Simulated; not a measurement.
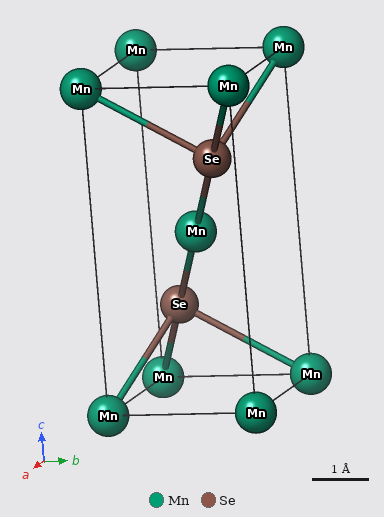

The figure gives a ball-and-stick picture of the atoms, viewed slightly off an axis. Lines trace the edges of the cell (the run's own, in a reduced setting).

```
CELL_PARAMETERS angstrom
2.72038 -2.72038 0.00000
2.72038 0.00000 -2.72038
5.44076 2.72038 2.72038
ATOMIC_POSITIONS crystal
Mn 0.00000 0.00000 0.00000
Mn 0.50000 0.50000 0.50000
Se 0.75000 0.75000 0.75000
Se 0.25000 0.25000 0.25000
```

Theory: DFT, PAW plane waves, PBE+U. Numerical settings: a kinetic-energy cutoff of 420 eV, k-points about 0.32 Å⁻¹ apart, Fermi-Dirac smearing of 0.1 eV, U_eff = 3.26 eV on Mn d, inter-site V terms, collinear spins.

**Which magnetic order comes out?**

In the lowest state found: antiferromagnetic (within this cell). Site moments: 1 Mn +4.4 μB and 1 Mn −4.4 μB. The net spin moment of the whole cell is 0.0 μB.

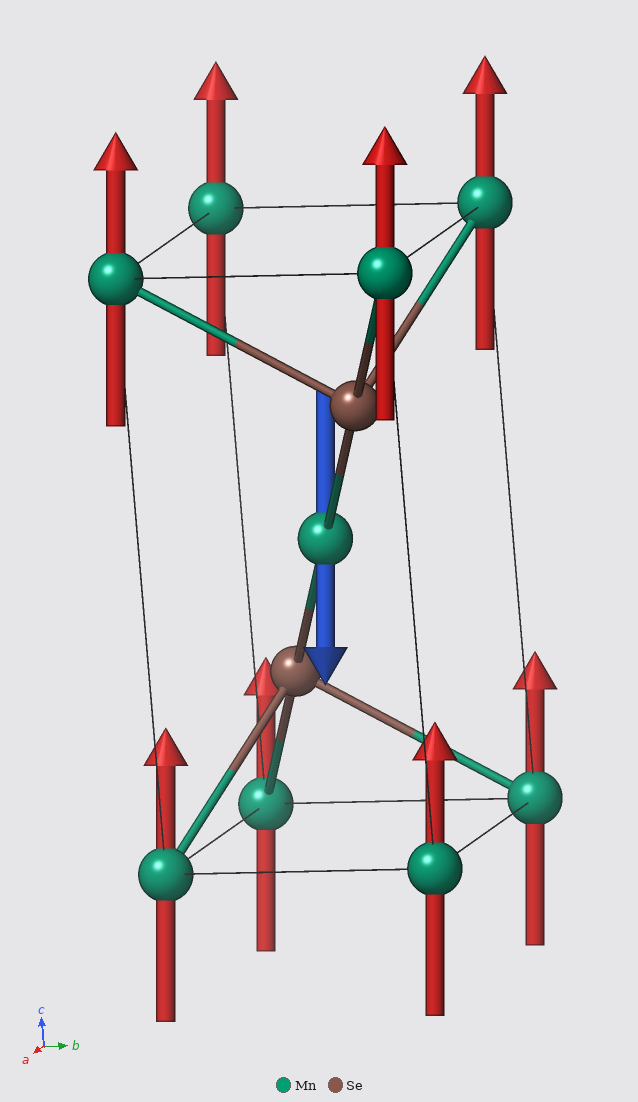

Arrows are the site magnetic moments above 0.25 μB (those induced on non-metal atoms are left out); longer means larger, and red and blue are up and down (without spin-orbit coupling the axis itself is arbitrary).

About the cell: it is a structure as deposited in the Crystallography Open Database, and it is unrelaxed. It was run through an electronic-structure code as a DFT input.

The run behind this (4 atoms in its input) took 68 s of wall time on one thread (processor not recorded). The program was a development build.
